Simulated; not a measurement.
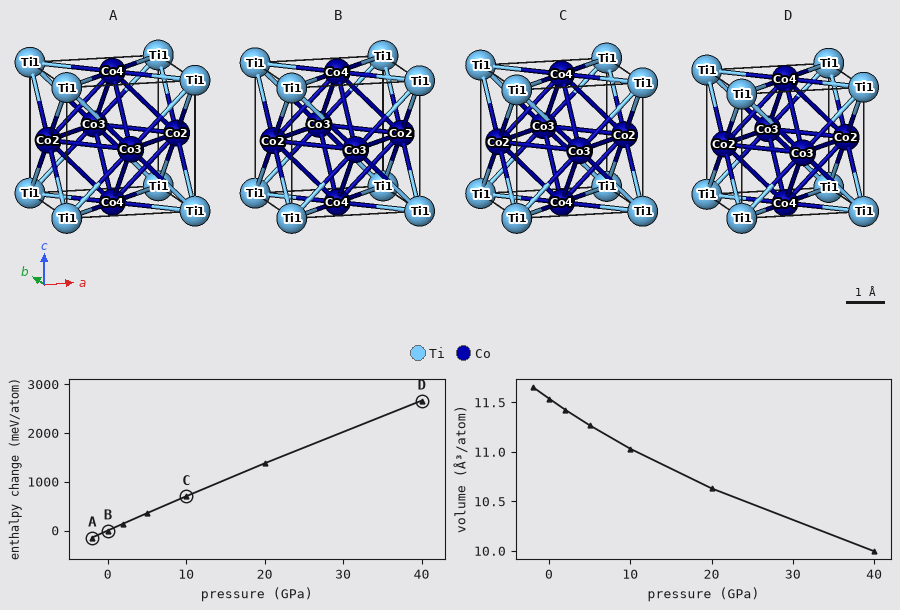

Members of a series of calculations on solid TiCo$_{3}$ (set up in Pm-3m), marked on the first curve. Style: ball-and-stick. Shown: the cell of the calculation, slightly off an axis.

All numbers below come from DFT r2SCAN, scalar-relativistic, plane waves, PAW. (plane-wave cutoff 500 eV; k-point mesh 12 × 12 × 12; occupations gaussian; smearing width 0.1 eV; collinear spin)

How does the crystal respond to pressure?

Answer. The structure is relaxed at several pressures. A (pressure −2.0 GPa): enthalpy change −145 meV/atom, volume 11.66 Å³ per atom. B (pressure 0.0 GPa): enthalpy change 0.0 meV/atom, volume 11.54 Å³ per atom. C (pressure 10.0 GPa): enthalpy change 704 meV/atom, volume 11.03 Å³ per atom. D (pressure 40.0 GPa): enthalpy change 2665 meV/atom, volume 10.00 Å³ per atom. The rest compares A with D. Cell: a = b = c 3.599 → 3.420 Å (−5.0 %). Volume −14.2 %. Near-neighbour distances before and after: Co–Ti 2.545 → 2.418 Å, Co–Co 2.545 → 2.418 Å.

Run times: 7 of the runs behind this (inputs of 4 atoms) took 2.5 to 6.6 min of wall time each (median 3.3 min), on one thread of Arm Neoverse V2 or Intel Xeon Platinum 8259CL (Skylake/Cascade Lake). Of these: r2SCAN cell relaxation, 6.6 min. The hosts were shared, so the times are rough. The program was a development build.
